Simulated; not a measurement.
Consider this structure.

```
Co
1.0
     2.45642    0.00000    0.00000
    -1.22821    2.12732    0.00000
     0.00000    0.00000    7.93883
Co
4
Direct
  0.00000 0.00000 0.00000
  0.04482 0.04901 0.49765
  0.39105 0.72649 0.25071
  0.37890 0.67151 0.75299
```

> What crystal do these data define?

The element is cobalt. No point symmetry survives, so the space group is P1. It is a distorted form of a primitive hexagonal structure, space group P6_3/mmc (No. 194) within 0.25 Å: hexagonal close-packed (Mg type). The cell holds four atoms. About every Co there are twelve Co in a distorted anticuboctahedral arrangement at 2.37 to 2.53 Å. The bonds build a three-dimensional framework.

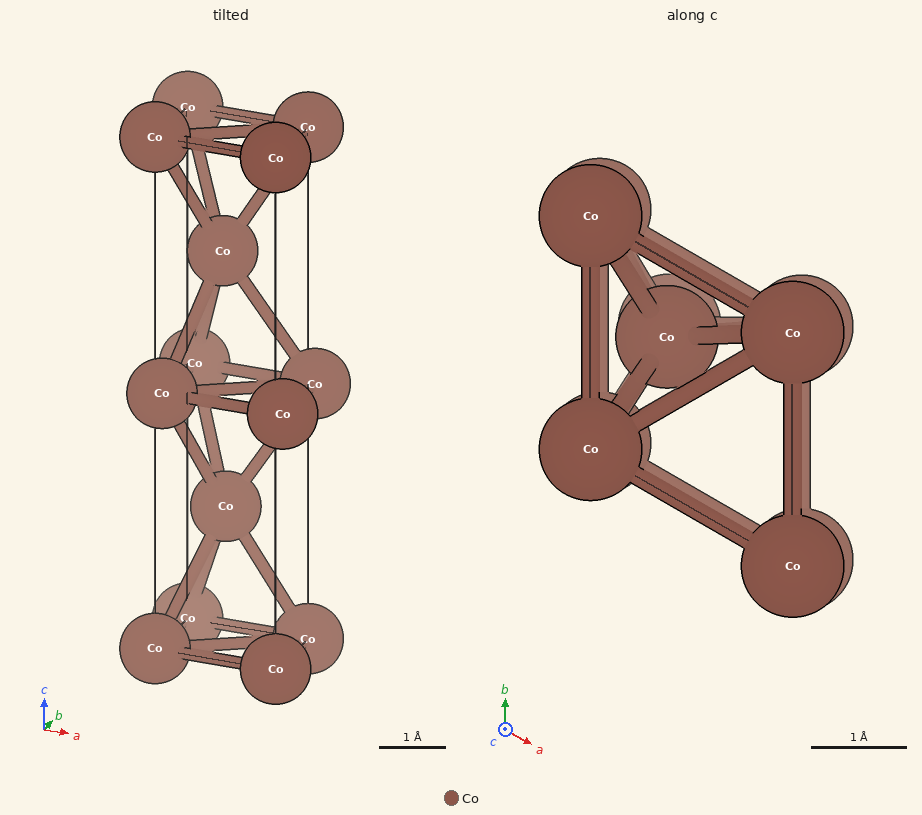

Crystal structure, ball-and-stick style, seen slightly off an axis and along the c axis. The frame is the unit cell; atoms at its boundary are shown with their periodic copies. Colours: cobalt brown.

The cell started as a structure as deposited in the Crystallography Open Database. The cell was then strained or its atoms displaced on purpose. It was set up as input for a calculation with the program.

Run time: the PBEsol single point behind this (4 atoms in its input) was stopped at its time limit after 4.3 min of wall time on one thread of Arm Neoverse V1, with a peak memory of 1.7 GiB. Command: `dft run input.yaml --threads 1 --pin off --max-ram 2560MiB --backend cpu --events-out ev --progress --plain --runs-dir out`. The host was shared, and the program was a development build.
